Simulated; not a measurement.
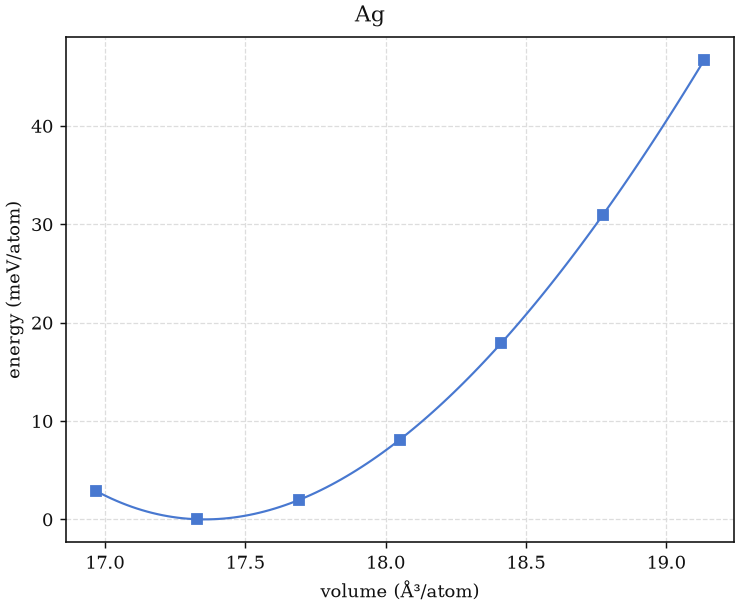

The plot gives the computed energy against volume for Ag, space group R-3m (No. 166).

Starting cell:
```yaml
crystal:
  lattice:
    - [1.47305, 0.85046, 7.20465]
    - [-1.47305, 0.85046, 7.20465]
    - [0.00000, -1.70093, 7.20465]
  atoms:
    - { symbol: Ag, position: [0.22228, 0.22228, 0.22228] }
    - { symbol: Ag, position: [0.77772, 0.77772, 0.77772] }
    - { symbol: Ag, position: [0.00000, 0.00000, 0.00000] }
```

Method: plane-wave DFT, no spin polarisation; energies at scaled volumes of the given cell, shape and fractions fixed, counted from the fit's minimum, third-order Birch-Murnaghan fit. Level: r2SCAN.

```tsv
setting	value
k mesh	10×10×10
occupations	Fermi–Dirac
smearing width	0.05 eV
potentials	built-in PAW
wave cutoff	500 eV
density cutoff	2000 eV
```

From this curve and the settings, what does the calculation give for the pressure at the same points?

The pressure falls from 2.45 GPa at volume 16.97 Å³/atom to −7.54 GPa at 19.13 Å³/atom, and changes sign near 17.36 Å³/atom.

| volume (Å³/atom) | pressure (GPa) |
| --- | --- |
| 16.97 | 2.45 |
| 17.33 | 0.15 |
| 17.69 | −1.84 |
| 18.05 | −3.58 |
| 18.41 | −5.09 |
| 18.77 | −6.40 |
| 19.13 | −7.54 |

Keep in mind: the atomic fractions, and in a volume scan the shape, are frozen while scaling, which makes layered, chain and framework solids too stiff.

Cost: the r2SCAN equation of state behind this (3 atoms in its input) took 69 s (wall time) on 2 threads of AMD EPYC 7R13 (Zen 3). The host was shared, and the program was a development build.
